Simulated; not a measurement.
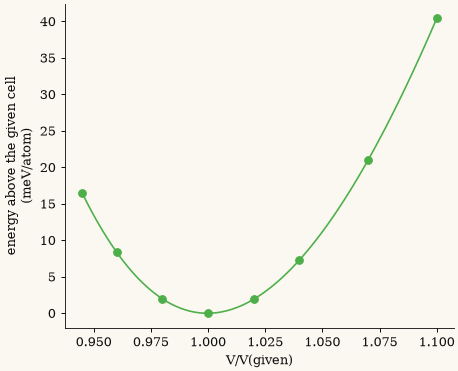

The plot gives the computed energy above the given cell against V/V(given) for YbCu₄Au, space group F-43m (No. 216).

Cell as given: a = 5.049 Å, b = 5.049 Å, c = 5.049 Å, α = 60.00°, β = 60.00°, γ = 60.00°; 6 atoms.

Calculation: plane-wave density functional theory, PAW datasets, Gaussian smearing 0.05 eV: equation of state, the given cell scaled in volume with shape and atoms relaxed at each volume (as far as symmetry leaves them free); third-order Birch-Murnaghan fit. Level: PBE, no spin polarisation.

```csv
setting,value
PAW set,soft_2
wave cutoff,420 eV
k mesh,8×8×8
symmetry use,detected
```

V(given) is 15.17 Å³/atom.

The numbers behind the figure:

```json
{"V/V(given)": "0.945", "energy above the given cell (meV/atom)": "16.47"}
{"V/V(given)": "0.960", "energy above the given cell (meV/atom)": "8.37"}
{"V/V(given)": "0.980", "energy above the given cell (meV/atom)": "1.96"}
{"V/V(given)": "1.000", "energy above the given cell (meV/atom)": "0.00"}
{"V/V(given)": "1.020", "energy above the given cell (meV/atom)": "1.94"}
{"V/V(given)": "1.040", "energy above the given cell (meV/atom)": "7.30"}
{"V/V(given)": "1.070", "energy above the given cell (meV/atom)": "20.96"}
{"V/V(given)": "1.100", "energy above the given cell (meV/atom)": "40.41"}
```

Wall time of the runs with 6 atoms in the input, where recorded: PBE relaxation (7 runs), 12 to 16 s each; PBE single point, 57 s. They ran on 4 threads of Arm Neoverse V2. The times give a sense of scale, and aren't a controlled comparison. The hosts were shared, so the times are rough. The program was a development build.
